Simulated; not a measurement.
System: Mn₃AlN, space group Pm-3m (No. 221).

Structure:
```yaml
crystal:
  lattice:
    - [3.76964, 0.00000, 0.00000]
    - [0.00000, 3.76964, 0.00000]
    - [0.00000, 0.00000, 3.76964]
  atoms:
    - { symbol: Mn, position: [0.50000, 0.00000, 0.00000] }
    - { symbol: Mn, position: [0.00000, 0.50000, 0.00000] }
    - { symbol: Mn, position: [0.00000, 0.00000, 0.50000] }
    - { symbol: Al, position: [0.50000, 0.50000, 0.50000] }
    - { symbol: N, position: [0.00000, 0.00000, 0.00000] }
```

One of the inputs:
```
crystal:
  lattice:
    - [3.76964, 0.0, 0.0]
    - [0.0, 3.76964, 0.0]
    - [0.0, 0.0, 3.76964]
  atoms:
    - { symbol: Mn, position: [0.5, 0.0, 0.0], spin: 4.0 }
    - { symbol: Mn, position: [0.0, 0.5, 0.0], spin: 4.0 }
    - { symbol: Mn, position: [0.0, 0.0, 0.5], spin: 4.0 }
    - { symbol: Al, position: [0.5, 0.5, 0.5] }
    - { symbol: "N", position: [0.0, 0.0, 0.0] }
basis:
  ecutwfc: 420
kpoints:
  mp_grid: { grid: [10, 10, 10] }
hamiltonian:
  xc: pbe
scf:
  occupations: { method: gaussian, width: 0.1 }
  lower_state_search: "off"
output:
  forces: true
  stress: true
  eigenvalues: true
  populations: true
magnetization:
  spin_polarized: true
relax:
  adjacent_minimum: "off"
  f_tol: 0.01
  max_steps: 60
  cell: { stress_tol: 0.05 }
```

Run as:
```bash
dft run input.yaml --threads 1 --pin off --max-ram 2560MiB --backend cpu --events-out ev --progress --plain --runs-dir out
```

How it was computed, with an electronic-structure code: several magnetic starts of one crystal ranked with cell and atoms relaxed in each order, signs over the magnetic atoms (u up, d down), a propagation vector with a half doubling the cell with reversed moments; plane-wave DFT of a periodic cell. Level: PBE.

```
                setting        value
            cell charge          0 e
exact exchange fraction            0
             potentials  PAW default
            wave cutoff       420 eV
                 k mesh     10x10x10
                k shift         none
        occupation rule     Gaussian
       occupation width       0.1 eV
```

The k mesh is that of the cell as given; doubled cells use half as many points along the doubled vectors; key: 1 = non-magnetic; 2 = ferromagnetic; 3 = antiferromagnetic doubled q=(1/2 1/2 1/2).

Predict the energy above the lowest of each magnetic start.

Among these starts the lowest is no. 3; the next, no. 2, is 4.0 meV/atom higher.

```json
{"magnetic start": "no. 1", "energy above the lowest (meV/atom)": "74.8", "largest site moment (μB)": "0.000", "final order": "non-magnetic"}
{"magnetic start": "no. 2", "energy above the lowest (meV/atom)": "4.0", "largest site moment (μB)": "0.851", "final order": "ferromagnetic"}
{"magnetic start": "no. 3", "energy above the lowest (meV/atom)": "0.0", "largest site moment (μB)": "1.195", "final order": "antiferromagnetic"}
```

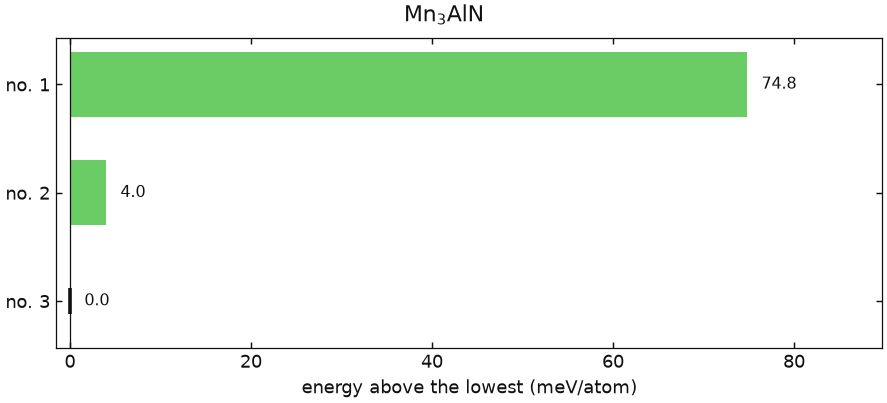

Run times: 3 timed runs behind this (PBE cell relaxation; inputs of 5 to 10 atoms) took 20 s to 4.1 min of wall time each, on one thread of Arm Neoverse V2. The hosts were shared, and the program was a development build.
